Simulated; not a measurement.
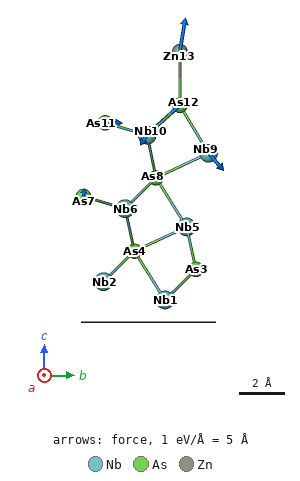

Starting geometry of a slab of composition Nb₆ZnAs₆ (cut from the I4_1md phase) with the computed forces as blue arrows. The picture is a ball-and-stick view of the cell of the calculation, outlined in the plane, without the vacuum, seen along the a axis.

Case: Zn put at a top As site. The slab is the (1 0 1) face of NbAs with Zn on it. 6 atoms are held fixed.

These are results of DFT PBEsol, scalar-relativistic, plane waves, PAW, not measurements. Set-up: plane-wave cutoff 420 eV; k-point mesh 9 × 5 × 1; occupations gaussian; smearing width 0.1 eV; no spin polarisation; dipole correction; atoms relaxed in a fixed cell; force threshold 0.03 eV/Å; at most 70 steps.

Q: What follows when this structure is relaxed?

A: It isn't relaxed: the largest force vector, on As12, is 0.39 eV/Å. The final displacements have little in common with the starting forces (cosine between the two patterns −0.25). Over 19 accepted moves (20 points after the start) the energy falls by 0.870 eV per cell of the calculation. The largest force component goes from 0.31 to 0.019 eV/Å. The line search rejected the trial step at point 18 of the run, counted from 0. Zn13 moves most: 2.87 Å at 54° to the normal (−c side). By element the largest moves are Zn 2.87 Å, As 0.21 Å, Nb 0.13 Å. The cell stays as it was. Near-neighbour distances that change, for instance: As11–Zn13 4.518 → 2.460 Å, Nb9–As12 2.522 → 2.675 Å, Nb9–Nb10 3.362 → 3.256 Å, As8–Nb9 2.621 → 2.565 Å. New bonds form, among them: As11–Zn13 (4.52 → 2.46 Å). Bond angles that change, for instance: Nb9–As12–Zn13 149.1° → 75.9°, Nb9–As11–Nb10 134.9° → 143.6°, Nb10–As12–Zn13 120.7° → 129.2°.

Limits of the set-up: the periodic images lie only 3.4 Å apart, so the values are limited by the cell's size.

The PBEsol relaxation behind this (13 atoms in its input) needed 19 min (wall time) on 4 threads of Arm Neoverse V2, with a peak memory of 2.4 GiB. Launch command: `dft run input.yaml --threads 4 --pin off --max-ram 10240MiB --backend cpu --events-out ev --progress --plain --runs-dir out`. The host was shared, so the time is rough. The program was a development build.
